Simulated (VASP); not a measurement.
Electronic-structure run, with input and output: CdO

- system: CdO (2 atoms in the cell)
- method: Kohn-Sham DFT of a periodic cell, LDA, VASP PAW LDA potentials, recommended, no spin polarisation (VASP 6.6.1)

The structure derives from an entry of the Crystallography Open Database.

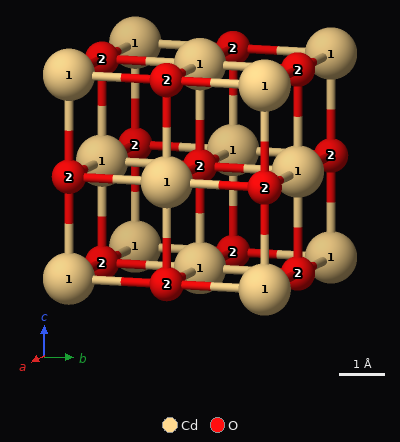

**Figure 1.** The structure as given in the input (ball-and-stick view of the cell 4 times as large as that of the calculation, set on its symmetry axes, seen slightly off an axis; atoms are numbered from 1 in the order of the input).

Results in brief:

| quantity | value |
| --- | --- |
| outcome | converged |
| space group (tolerance 0.01 Å) | Fm-3m (225) |
| electrons treated | 18 |
| free energy | −9.3332 eV |
| Fermi energy of the self-consistent step | 1.825 eV |
| gap on the k-point mesh | none (metallic) |
| gap on the band path | 0.00 eV |
| pressure | −3.97 GPa |
| largest force (length of the vector) | under 0.001 eV/Å |
| hardware | 1 thread of Intel Xeon @ 2.50GHz (Skylake/Cascade Lake), 128 GiB of memory available, shared host |
| wall time | 48 s |
| peak memory | 0.15 GiB |

INCAR:
```
SYSTEM = CdO
PREC = Accurate ; ENCUT = 520
EDIFF = 1E-7 ; ISMEAR = 0
SIGMA = 0.02 ; LREAL = .False.
LASPH = .True. ; NELM = 100
ALGO = Fast ; ISIF = 2
LWAVE = .False. ; LCHARG = .False.
```

KPOINTS:
```
Automatic mesh
0
Gamma
  8 8 8
  0 0 0
```

KPOINTS_OPT:
```
path GXWKGLUWLK,UX
20
line-mode
reciprocal
 0.0000000000  0.0000000000  0.0000000000  G
 0.5000000000  0.0000000000  0.5000000000  X

 0.5000000000  0.0000000000  0.5000000000  X
 0.5000000000  0.2500000000  0.7500000000  W

 0.5000000000  0.2500000000  0.7500000000  W
 0.3750000000  0.3750000000  0.7500000000  K

 0.3750000000  0.3750000000  0.7500000000  K
 0.0000000000  0.0000000000  0.0000000000  G

 0.0000000000  0.0000000000  0.0000000000  G
 0.5000000000  0.5000000000  0.5000000000  L

 0.5000000000  0.5000000000  0.5000000000  L
 0.6250000000  0.2500000000  0.6250000000  U

 0.6250000000  0.2500000000  0.6250000000  U
 0.5000000000  0.2500000000  0.7500000000  W

 0.5000000000  0.2500000000  0.7500000000  W
 0.5000000000  0.5000000000  0.5000000000  L

 0.5000000000  0.5000000000  0.5000000000  L
 0.3750000000  0.3750000000  0.7500000000  K

 0.6250000000  0.2500000000  0.6250000000  U
 0.5000000000  0.0000000000  0.5000000000  X
```

POSCAR:
```
CdO
1.0
    0.0000000000      2.3476500000      2.3476500000
    2.3476500000      0.0000000000      2.3476500000
    2.3476500000      2.3476500000      0.0000000000
Cd O
1 1
Direct
    0.0000000000      0.0000000000      0.0000000000
    0.5000000000      0.5000000000      0.5000000000
```

Launch command:
```bash
cat potpaw_LDA.64/Cd/POTCAR potpaw_LDA.64/O/POTCAR > POTCAR
mpirun -np 1 vasp_std > vasp.out
```

OSZICAR:
```
N       E                     dE             d eps       ncg     rms          rms(c)
DAV:   1     0.116355014065E+03    0.11636E+03   -0.10695E+04   802   0.143E+03
DAV:   2    -0.669457061192E+01   -0.12305E+03   -0.11475E+03   839   0.331E+02
DAV:   3    -0.110068952784E+02   -0.43123E+01   -0.42988E+01   834   0.688E+01
DAV:   4    -0.110198690787E+02   -0.12974E-01   -0.12973E-01   834   0.393E+00
DAV:   5    -0.110199026553E+02   -0.33577E-04   -0.33577E-04   799   0.190E-01    0.104E+01
RMM:   6    -0.948732319003E+01    0.15326E+01   -0.44579E+00   759   0.146E+01    0.101E+01
RMM:   7    -0.936385344386E+01    0.12347E+00   -0.25453E-01   761   0.528E+00    0.463E+00
RMM:   8    -0.933788649664E+01    0.25967E-01   -0.10051E-01   762   0.304E+00    0.114E+00
RMM:   9    -0.933346845525E+01    0.44180E-02   -0.37498E-03   779   0.734E-01    0.168E-01
RMM:  10    -0.933327947379E+01    0.18898E-03   -0.25184E-03   806   0.348E-01    0.144E-01
[... 43 further cycles ...]
DAV:   5    -0.226826109566E+04   -0.12861E-02      759
DAV:   6    -0.226826110171E+04   -0.60437E-05      764
DAV:   7    -0.226826110174E+04   -0.32420E-07      522
       N       E                     dE             ncg
DAV:   1     0.323942879871E+04   -0.19685E+05      716
DAV:   2     0.138135869066E+03   -0.31013E+04      796
DAV:   3     0.435432811934E+02   -0.94593E+02      741
DAV:   4     0.432437224813E+02   -0.29956E+00      811
DAV:   5     0.432428788725E+02   -0.84361E-03      706
DAV:   6     0.432428751066E+02   -0.37658E-05      846
DAV:   7     0.432428750873E+02   -0.19346E-07      498
```

Parts of OUTCAR:
```
SYSTEM = CdO
   PREC = Accurate
   ENCUT = 520
   EDIFF = 1E-7
   ISMEAR = 0
   LREAL = .False.
   LASPH = .True.
   NELM = 100
   ISIF = 2

 ion  position               nearest neighbor table
   1  0.000  0.000  0.000-   2 2.35   2 2.35   2 2.35   2 2.35   2 2.35   2 2.35
   2  0.500  0.500  0.500-   1 2.35   1 2.35   1 2.35   1 2.35   1 2.35   1 2.35

  LATTYP: Found a face centered cubic cell.
 ALAT       =     4.6953000000

  Lattice vectors:

 A1 = (   0.0000000000,   2.3476500000,   2.3476500000)
 A2 = (   2.3476500000,   0.0000000000,   2.3476500000)
 A3 = (   2.3476500000,   2.3476500000,   0.0000000000)

Analysis of symmetry for initial positions (statically):
=====================================================================
 Subroutine PRICEL returns:
 Original cell was already a primitive cell.

 Routine SETGRP: Setting up the symmetry group for a
 face centered cubic supercell.

 Subroutine GETGRP returns: Found 48 space group operations
 (whereof 48 operations were pure point group operations)
 out of a pool of 48 trial point group operations.

The static configuration has the point symmetry O_h .

Analysis of symmetry for dynamics (positions and initial velocities):
=====================================================================
 Subroutine PRICEL returns:
 Original cell was already a primitive cell.

 Routine SETGRP: Setting up the symmetry group for a
 face centered cubic supercell.

 Subroutine GETGRP returns: Found 48 space group operations
 (whereof 48 operations were pure point group operations)
 out of a pool of 48 trial point group operations.

The dynamic configuration has the point symmetry O_h .

 Subroutine INISYM returns: Found 48 space group operations
 (whereof 48 operations are pure point group operations),
 and found     1 'primitive' translations

----------------------------------------------------------------------------------------

                                     Primitive cell

  volume of cell :      25.8780

  direct lattice vectors                    reciprocal lattice vectors
     0.000000000  2.347650000  2.347650000    -0.212978936  0.212978936  0.212978936
     2.347650000  0.000000000  2.347650000     0.212978936 -0.212978936  0.212978936
     2.347650000  2.347650000  0.000000000     0.212978936  0.212978936 -0.212978936

  length of vectors
     3.320078470  3.320078470  3.320078470     0.368890339  0.368890339  0.368890339

  position of ions in fractional coordinates (direct lattice)
     0.000000000  0.000000000  0.000000000
     0.500000000  0.500000000  0.500000000

  ion indices of the primitive-cell ions
   primitive index   ion index
                 1           1
                 2           2

----------------------------------------------------------------------------------------

 KPOINTS: Automatic mesh

Automatic generation of k-mesh.
 Grid dimensions read from file:
 generate k-points for:    8    8    8

 Generating k-lattice:

  Cartesian coordinates                     Fractional coordinates (reciprocal lattice)
    -0.026622367  0.026622367  0.026622367     0.125000000  0.000000000  0.000000000
     0.026622367 -0.026622367  0.026622367     0.000000000  0.125000000  0.000000000
     0.026622367  0.026622367 -0.026622367     0.000000000  0.000000000  0.125000000

  Length of vectors
     0.046111292  0.046111292  0.046111292

  Shift w.r.t. Gamma in fractional coordinates (k-lattice)
     0.000000000  0.000000000  0.000000000

 Subroutine IBZKPT returns following result:
 ===========================================

 Found     29 irreducible k-points:

 Following reciprocal coordinates:
            Coordinates               Weight
  0.000000  0.000000  0.000000      1.000000
  0.125000  0.000000  0.000000      8.000000
  0.250000  0.000000  0.000000      8.000000
  0.375000  0.000000  0.000000      8.000000
  0.500000  0.000000  0.000000      4.000000
  0.125000  0.125000  0.000000      6.000000
  0.250000  0.125000  0.000000     24.000000
  0.375000  0.125000  0.000000     24.000000
  0.500000  0.125000  0.000000     24.000000
 -0.375000  0.125000  0.000000     24.000000
 -0.250000  0.125000  0.000000     24.000000
 -0.125000  0.125000  0.000000     12.000000
  0.250000  0.250000  0.000000      6.000000
  0.375000  0.250000  0.000000     24.000000
  0.500000  0.250000  0.000000     24.000000
 -0.375000  0.250000  0.000000     24.000000
 -0.250000  0.250000  0.000000     12.000000
  0.375000  0.375000  0.000000      6.000000
  0.500000  0.375000  0.000000     24.000000
 -0.375000  0.375000  0.000000     12.000000
  0.500000  0.500000  0.000000      3.000000
  0.375000  0.250000  0.125000     24.000000
  0.500000  0.250000  0.125000     48.000000
 -0.375000  0.250000  0.125000     24.000000
 [... further k-points ...]
   k-points           NKPTS =     29   k-points in BZ     NKDIM =     29   number of bands    NBANDS=     13
   number of dos      NEDOS =    301   number of ions     NIONS =      2
   total plane-waves  NPLWV =  21952
   dimension x,y,z NGX =    28 NGY =   28 NGZ =   28
   dimension x,y,z NGXF=    56 NGYF=   56 NGZF=   56
   ions per type =               1   1
   NGX,Y,Z   is equivalent  to a cutoff of  14.02, 14.02, 14.02 a.u.
   NGXF,Y,Z  is equivalent  to a cutoff of  28.04, 28.04, 28.04 a.u.
 SYSTEM =  CdO
   PREC   = accura    normal or accurate (medium, high low for compatibility)
   ISTART =      0    job   : 0-new  1-cont  2-samecut
   ICHARG =      2    charge: 1-file 2-atom 10-const
   ISPIN  =      1    spin polarized calculation?
   LNONCOLLINEAR =      F non collinear calculations
   LSORBIT =      F    spin-orbit coupling
   LASPH  =      T    aspherical Exc in radial PAW
   ENCUT  =  520.0 eV  38.22 Ry    6.18 a.u.   6.17  6.17  6.17*2*pi/ulx,y,z
   NELM   =    100;   NELMIN=  2; NELMDL= -5     # of ELM steps
   EDIFF  = 0.1E-06   stopping-criterion for ELM
   LREAL  =      F    real-space projection
   EDIFFG = 0.1E-05   stopping-criterion for IOM
   NSW    =      0    number of steps for IOM
   IBRION =     -1    ionic relax: 0-MD 1-quasi-New 2-CG
   NFREE  =      0    steps in history (QN), initial steepest desc. (CG)
   ISIF   =      2    stress and relaxation
   ISYM   =      2    0-nonsym 1-usesym 2-fastsym
   POTIM  = 0.5000    time-step for ionic-motion
   TEBEG  =    0.0;   TEEND  =   0.0 temperature during run
   PSTRESS=    0.0 pullay stress
   NELECT =      18.0000    total number of electrons
   NUPDOWN=      -1.0000    fix difference up-down
   EMIN   =  10.00;   EMAX   =-10.00  energy-range for DOS
   EFERMI =   0.00;   METHOD = LEGACY
   ISMEAR =     0;   SIGMA  =   0.02  broadening in eV -4-tet -1-fermi 0-gaus
   EFERMI_NEDOS =   21; number of points for ismear=-14 and -15
   IALGO  =     68    algorithm
   IMIX   =      4    mixing-type and parameters
     AMIX     =   0.40;   BMIX     =  1.00
     AMIX_MAG =   1.60;   BMIX_MAG =  1.00
  volume/ion in A,a.u.               =      12.94        87.32
  Fermi-wavevector in a.u.,A,eV,Ry     =   1.450515  2.741076 28.626585  2.103995
  Thomas-Fermi vector in A             =   2.568118
   LORBIT       =      0    0 simple, 1 ext, 2 COOP (PROOUT), +10 PAW based schemes
   GGA     = CA    functional components
   LHFCALC =     F    Hartree Fock is set to
   AEXX    =    0.0000 exact exchange contribution
   IVDW    =     0    specifies the selected vdW correction
   LEPSILON=     F    determine dielectric tensor
   LRPA    =     F    only Hartree local field effects (RPA)
 non-spin polarized calculation
 RMM-DIIS sequential band-by-band and
 Gauss-broadening in eV      SIGMA  =   0.02
  energy-cutoff  :      520.00
  volume of cell :       25.88
 maximum number of plane-waves:       725
 NGX is ok and might be reduce to    28
   NGX = 13   NGY = 13   NGZ = 13

 number of electron      18.0000003 magnetization

 Free energy of the ion-electron system (eV)
  ---------------------------------------------------
  ext. energy  EPLUGINS =         0.00000000
  ---------------------------------------------------
  free energy    TOTEN  =        -9.33315103 eV

  energy without entropy =       -9.33306005  energy(sigma->0) =       -9.33310554

 E-fermi :   1.8249     XC(G=0): -12.2104     alpha+bet : -8.6251

 val. band max:        1.8086331590   @ k =   0.5000   0.0000   0.0000
 cond. band min:       2.6844092927   @ k =   0.1250   0.0000   0.0000
 fundamental gap:      0.8757761337
 Fermi energy:         1.8249015630

 k-point     1 :       0.0000    0.0000    0.0000
  band No.  band energies     occupation
      1     -15.3341      2.00000
      2      -4.8732      2.00000
      3      -4.8732      2.00000
      4      -4.8732      2.00000
      5      -4.5692      2.00000
      6      -4.5692      2.00000
      7       0.4255      2.00000
      8       0.4255      2.00000
      9       0.4255      2.00000
     10       1.3008      2.00000
     11      16.6186      0.00000
     12      18.6991      0.00000
     13      18.6991      0.00000

 k-point     2 :       0.1250    0.0000    0.0000
  band No.  band energies     occupation
      1     -15.2199      2.00000
      2      -4.9442      2.00000
      3      -4.8634      2.00000
      4      -4.8634      2.00000
      5      -4.6590      2.00000
      6      -4.6590      2.00000
      7      -0.7387      2.00000
      8       0.6442      2.00000
      9       0.6442      2.00000
     10       2.6844      0.00000
     11      14.7473      0.00000
     12      17.4322      0.00000
     13      17.4322      0.00000

 k-point     3 :       0.2500    0.0000    0.0000
  band No.  band energies     occupation
      1     -14.9298      2.00000
      2      -5.2283      2.00000
      3      -5.1120      2.00000
      4      -5.1120      2.00000
      5      -4.5585      2.00000
      6      -4.5585      2.00000
      7      -1.7060      2.00000
      8       1.1416      2.00000
      9       1.1416      2.00000
     10       4.3442      0.00000
     11      11.8739      0.00000
     12      15.5008      0.00000
     13      15.5008      0.00000

 k-point     4 :       0.3750    0.0000    0.0000
  band No.  band energies     occupation
      1     -14.6135      2.00000
      2      -5.6791      2.00000
      3      -5.3912      2.00000
      4      -5.3912      2.00000
      5      -4.3787      2.00000
      6      -4.3787      2.00000
      7      -2.0281      2.00000
      8       1.6150      2.00000
      9       1.6150      2.00000
     10       5.6102      0.00000
     11       9.7662      0.00000
     12      14.0473      0.00000
     13      14.0473      0.00000

 k-point     5 :       0.5000    0.0000    0.0000
  band No.  band energies     occupation
      1     -14.4731      2.00000
      2      -5.9062      2.00000
      3      -5.4996      2.00000
      4      -5.4996      2.00000
      5      -4.2998      2.00000
      6      -4.2998      2.00000
      7      -2.0513      2.00000
      8       1.8086      1.75000
      9       1.8086      1.75000
     10       6.0947      0.00000
     11       8.9866      0.00000
     12      13.5110      0.00000
     13      13.5110      0.00000

 [... the levels of 18 k-points are left out ...]

 k-point    24 :      -0.3750    0.2500    0.1250
  band No.  band energies     occupation
      1     -14.5011      2.00000
      2      -5.5208      2.00000
      3      -5.2062      2.00000
      4      -5.1985      2.00000
      5      -4.2993      2.00000
      6      -4.2925      2.00000
      7      -1.9039      2.00000
      8       0.1897      2.00000
      9       1.1615      2.00000
     10       8.0458      0.00000
     11       8.3426      0.00000
     12      11.5190      0.00000
     13      13.7687      0.00000

 [... further k-points ...]

------------------------ aborting loop because EDIFF is reached ----------------------------------------

  FORCE on cell =-STRESS in cart. coord.  units (eV):
  Direction    XX          YY          ZZ          XY          YZ          ZX
  --------------------------------------------------------------------------------------
  -------------------------------------------------------------------------------------
  Total       -0.6412323     -0.6412323     -0.6412323      0.0000000      0.0000000      0.0000000
  in kB      -39.7004932    -39.7004932    -39.7004932      0.0000000      0.0000000      0.0000000
  external PRESSURE =     -39.7004932 kB  Pullay stress =       0.0000000 kB

 VOLUME and BASIS-vectors are now :
 -----------------------------------------------------------------------------
  energy-cutoff  :      520.00
  volume of cell :       25.88
      direct lattice vectors                 reciprocal lattice vectors
     0.000000000  2.347650000  2.347650000    -0.212978936  0.212978936  0.212978936
     2.347650000  0.000000000  2.347650000     0.212978936 -0.212978936  0.212978936
     2.347650000  2.347650000  0.000000000     0.212978936  0.212978936 -0.212978936

 POSITION                                       TOTAL-FORCE (eV/Angst)
 -----------------------------------------------------------------------------------
      0.00000      0.00000      0.00000         0.000000      0.000000      0.000000
      2.34765      2.34765      2.34765         0.000000      0.000000     -0.000000
 -----------------------------------------------------------------------------------
    total drift:                                0.000000      0.000000      0.000000

  FREE ENERGIE OF THE ION-ELECTRON SYSTEM (eV)
  ---------------------------------------------------
  free  energy   TOTEN  =        -9.3331510258 eV

  energy  without entropy=       -9.3330600498  energy(sigma->0) =       -9.33310554
```

CONTCAR:
```
CdO
   1.00000000000000
     0.0000000000000000    2.3476499999999998    2.3476499999999998
     2.3476499999999998    0.0000000000000000    2.3476499999999998
     2.3476499999999998    2.3476499999999998    0.0000000000000000
  Cd              O
     1     1
Direct
     0.0000000000000000    0.0000000000000000    0.0000000000000000
     0.5000000000000000    0.5000000000000000    0.5000000000000000

  0.00000000E+00  0.00000000E+00  0.00000000E+00
  0.00000000E+00  0.00000000E+00  0.00000000E+00
```
